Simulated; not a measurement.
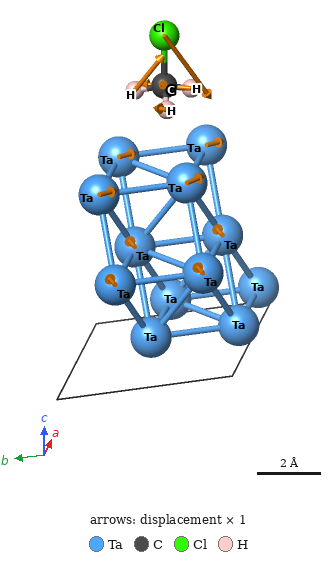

A constrained relaxation of a slab of composition Ta12H3CCl (cut from the Fm-3m phase). The starting structure is drawn; orange arrows show the displacements, at their true length.

Style: ball-and-stick. Shown: the cell of the calculation, outlined in the plane, without the vacuum (origin shifted), from a free direction.

Case: 1 CH3Cl a cell, inverted, over a hollow Ta-Ta-Ta site. The slab is the (1 1 1) face of Ta with CH3Cl on it. 4 atoms are held fixed.

All numbers below come from DFT PBE+D3(BJ), scalar-relativistic, plane waves, PAW. Settings: plane-wave cutoff 420 eV; k-point mesh 4 × 4 × 1; occupations gaussian; smearing width 0.1 eV; no spin polarisation; dipole correction; atoms relaxed in a fixed cell; force threshold 0.04 eV/Å; at most 100 steps.

Which element moves most?

Answer. Chlorine: up to 3.09 Å, against 1.74 Å for hydrogen.

What happened in the run?

Answer. Over 29 geometry steps the energy falls by 2.181 eV per cell of the calculation. The largest force component goes from 0.42 to 0.016 eV/Å. The largest move is that of the Cl atom, 3.09 Å at 33° to the normal (−c side). Largest moves by element: Cl 3.09 Å, H 1.74 Å, Ta 0.87 Å, C 0.33 Å. The cell stays as it was. Among the contacts that change: Cl–Ta 5.318 → 2.696 Å, Ta–Ta 2.976 → 3.559 Å, Ta–Ta 2.976 → 3.499 Å, Ta–Ta 2.976 → 2.784 Å. New near contacts form, among them: Cl–Ta (5.32 → 2.70 Å). Among the angles between lasting bonds that change: H–C–H 109.5° → 112.8°, Cl–C–H 109.5° → 106.5°, Cl–C–H 109.5° → 107.4°. The run took 21 min on 4 threads of Intel(R) Xeon(R) Processor @ 2.50GHz (Skylake/Cascade Lake) (shared host), peak memory 2 GiB.

Limits of the set-up: the periodic images lie only 5.9 Å apart, so the values are limited by the cell's size.
